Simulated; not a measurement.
Read the following structure.

```xyz
2
Lattice="2.6350 0.0000 0.0000 -1.3175 2.2819 0.0000 0.0000 0.0000 4.2424" Properties=species:S:1:pos:R:3 pbc="T T T"
Rh    1.3175    0.7606    3.1818
Rh    0.0000    1.5213    1.0606
```

Question: Before looking at a picture, describe the arrangement of atoms.

Answer: The element is rhodium. The atoms follow space group P6_3/mmc (No. 194); the Bravais lattice is primitive hexagonal. Structure type: hexagonal close-packed (Mg type). The cell holds two atoms. Rh is linked to twelve Rh in an anticuboctahedral arrangement at 2.61 to 2.63 Å. The bonds build a three-dimensional framework.

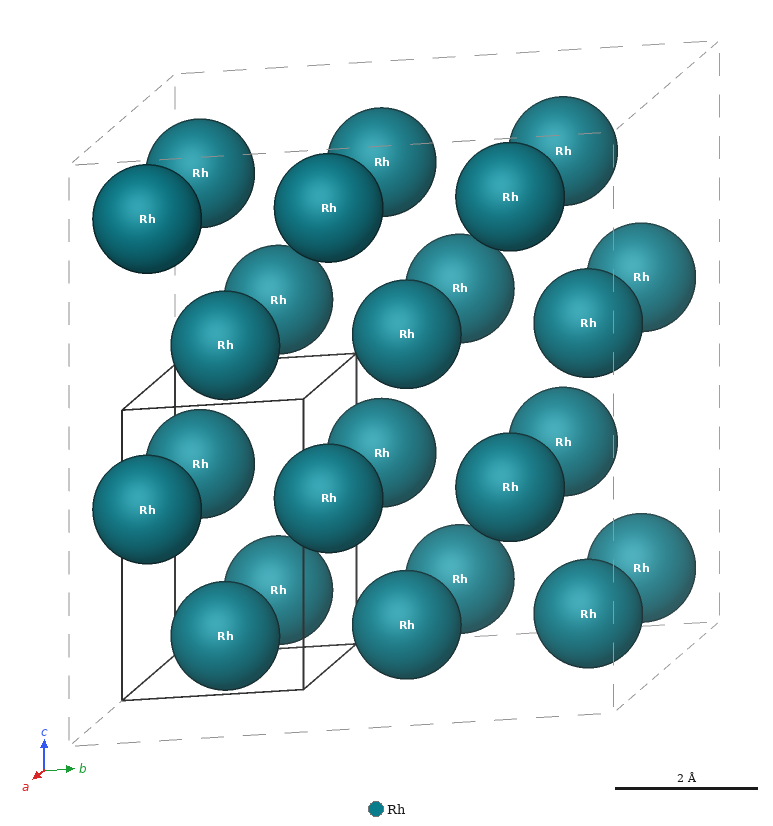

This spheres-only model is shown slightly off an axis. The structure is repeated 2×3×2 times; solid lines mark one conventional unit cell.

Its origin is a structure listed in the Materials Project. Later steps of the study changed the cell or its atoms. It went into a calculation with the program.

At this level of theory the run's own cell isn't at rest (compressed, at 21 GPa), so its distances can differ from those at equilibrium, the more so the softer the solid.

Cost: the PBEsol single point behind this (2 atoms in its input) took 4.7 s on one thread of Intel Xeon 6975P-C (Granite Rapids), with a peak memory of 0.47 GiB. Command: `dft run input.yaml --threads 1 --pin off --max-ram 2560MiB --backend cpu --events-out ev --progress --plain --runs-dir out`. The host was shared, and the program was a development build.
